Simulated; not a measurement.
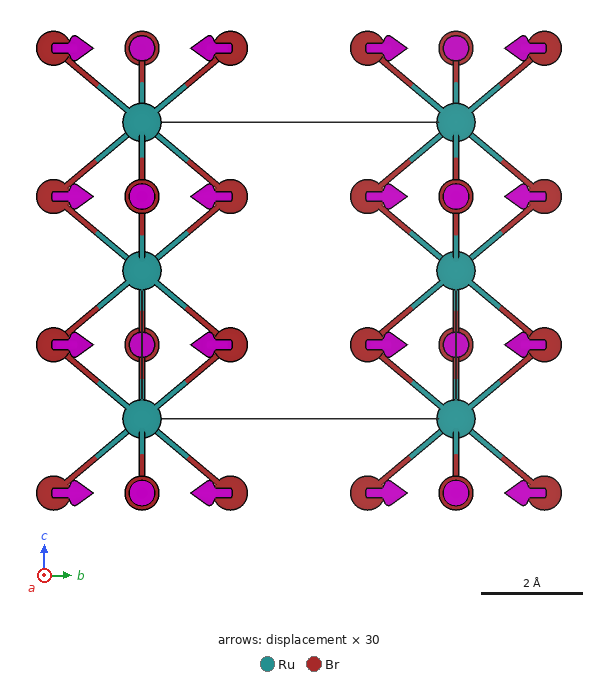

This is a relaxation of crystalline RuBr₃ (set up in P6_3/mcm). The starting structure is drawn; purple arrows show the displacements (the part carried along by the change of the cell is left out), magnified 30 times.

A ball-and-stick model of the cell of the calculation, seen along the a axis.

Computed with DFT PBE, scalar-relativistic, plane waves, PAW.

Input
```yaml
crystal:
  lattice:
    - [7.208757877, 0.0, 0.0]
    - [-3.6043789385, 6.2429674512, 0.0]
    - [0.0, 0.0, 5.8959261449]
  atoms:
    - { symbol: Ru, position: [0.0, 0.0, 0.0] }
    - { symbol: Ru, position: [0.0, 0.0, 0.5] }
    - { symbol: Br, position: [0.2816172863, 0.2816172863, 0.25] }
    - { symbol: Br, position: [0.0, 0.2816172863, 0.75] }
    - { symbol: Br, position: [0.7183827137, 0.0, 0.25] }
    - { symbol: Br, position: [0.7183827137, 0.7183827137, 0.75] }
    - { symbol: Br, position: [0.0, 0.7183827137, 0.25] }
    - { symbol: Br, position: [0.2816172863, 0.0, 0.75] }
basis:
  ecutwfc: 420
kpoints:
  mp_grid: { grid: [6, 6, 6] }
hamiltonian:
  xc: pbe
scf:
  occupations: { method: fermi_dirac, width: 0.15 }
output:
  forces: true
  stress: true
  eigenvalues: true
relax:
  adjacent_minimum: "off"
  f_tol: 0.001
  max_steps: 60
  cell: { stress_tol: 0.01 }
```

Command:
```bash
dft run input.yaml --threads 1 --pin off --max-ram 2560MiB --backend cpu --events-out ev --progress --plain --runs-dir out
```

### Which element moves most?

Bromine: up to 0.031 Å, against 0.000 Å for ruthenium.

### What happened in the run?

After 5 accepted moves (6 points after the start) the energy has fallen by 0.6 meV per atom. Largest force component: 0.01 eV/Å at the start, 0.0004 eV/Å at the end. The pressure goes from 0.16 to 0.00 GPa. The SCF was repeated once at an unchanged geometry on a basis and grid sized afresh for the cell, which shifted the energy by 0.1 meV per atom at most. The largest moves relative to the cell, 0.031 Å, are those of Br3, Br4, Br5, Br6, Br7 and Br8. Br3 goes along [−1 −1 0]. Ru stays in place. The volume changes by +3.2 %, with a = b 7.209 → 7.289 Å (+1.1 %), c 5.896 → 5.951 Å (+0.9 %). The space group stays P6_3/mcm (No. 193). Cost: 110 s on 1 thread of Intel(R) Xeon(R) Platinum 8488C (Sapphire Rapids), on a shared host, peak memory 0.68 GiB.
